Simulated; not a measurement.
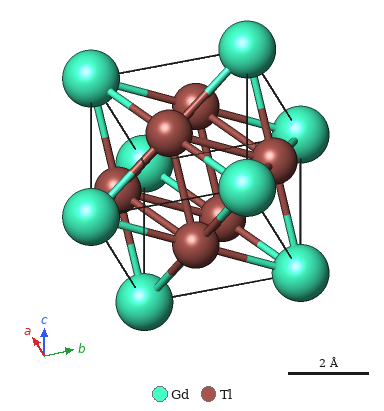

A ball-and-stick rendering, viewed from a general direction. Lines trace the edges of the conventional unit cell.

It has the composition GdTl3. The lattice is primitive cubic and the space group Pm-3m (No. 221). This arrangement goes by the name Cu₃Au (L1₂) type. Atoms per cell: 4 (1 Gd, 3 Tl). Gd bonds to twelve Tl in a cuboctahedral arrangement at about 2.9 Å. The Tl atoms are each bonded to eight Tl and four Gd in a cuboctahedral arrangement (about 2.9 Å to Tl, 2.9 Å to Gd). The bonds build a three-dimensional framework.

The starting point was a structure as deposited in the Crystallography Open Database. The cell was then strained or its atoms displaced on purpose. The program was used for an electronic-structure calculation on it.

At this level of theory the run's own cell isn't at rest (compressed, at 46 GPa), so its distances can differ from those at equilibrium, the more so the softer the solid.

Cost: the run behind this (4 atoms in its input) took 1.9 s (wall time) on 2 threads of Arm Neoverse V2, with a peak memory of 0.37 GiB. The host was shared, so the time is rough. The program was a development build.
